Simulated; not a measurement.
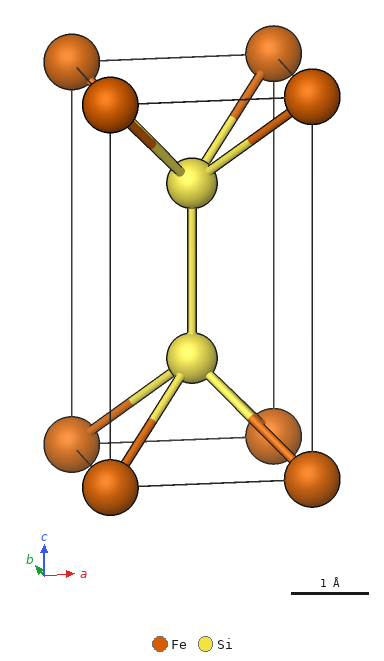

Phonons of crystalline FeSi₂, space group P4/mmm (No. 123), at the zone centre. The picture is a ball-and-stick view of the cell of the calculation, seen slightly off an axis.

Method: DFT PBEsol, scalar-relativistic, plane waves, PAW.

Input
```yaml
crystal:
  lattice:
    - [2.6793823688, 0.0, 0.0]
    - [0.0, 2.6793823688, 0.0]
    - [0.0, 0.0, 5.104768023]
  atoms:
    - { symbol: Fe, position: [0.0, 0.0, 0.0] }
    - { symbol: Si, position: [0.5, 0.5, 0.2716124498] }
    - { symbol: Si, position: [0.5, 0.5, 0.7283875502] }
basis:
  ecutwfc: 420
kpoints:
  mp_grid: { grid: [16, 16, 8] }
hamiltonian:
  xc: pbesol
scf:
  occupations: { method: fermi_dirac, width: 0.15 }
output:
  eigenvalues: true
phonons:
  method: dfpt
  eigenvectors: true
```

Launched with:
```bash
dft run input.yaml --threads 1 --pin off --max-ram 3072MiB --backend cpu --events-out ev --progress --plain --runs-dir out
```

The frequencies depend somewhat on the k-mesh and the smearing.

Which optical modes does it have, at what frequencies, and is it stable there?

Answer. The calculation's cell holds 3 atoms, so there are 6 optical modes, in 4 levels. The optical modes span E_g + E_u + A₂u + A₁g. No level is unstable.

```json
{"level": "1", "symmetry": "E_g", "frequency (cm⁻¹)": "229", "activity": "Raman-active"}
{"level": "2", "symmetry": "E_u", "frequency (cm⁻¹)": "292", "activity": "infrared-active"}
{"level": "3", "symmetry": "A₂u", "frequency (cm⁻¹)": "363", "activity": "infrared-active"}
{"level": "4", "symmetry": "A₁g", "frequency (cm⁻¹)": "553", "activity": "Raman-active"}
```

In this calculation the crystal has no gap, so free carriers would screen its infrared response.

The modes drawn as arrows (one member of each degenerate set):

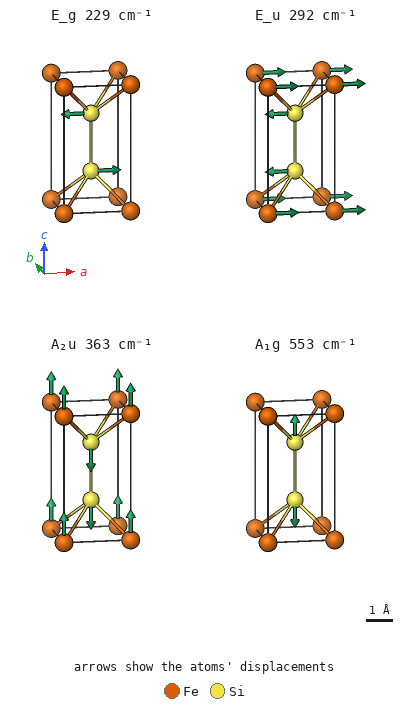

Limits of the set-up: an element that often carries a moment was run without spin polarisation.

Run time: a run of the PBEsol phonon calculation behind this took 2.3 min of wall time on one thread of Arm Neoverse V1, with a peak memory of 1 GiB. The host was shared, and the program was a development build.
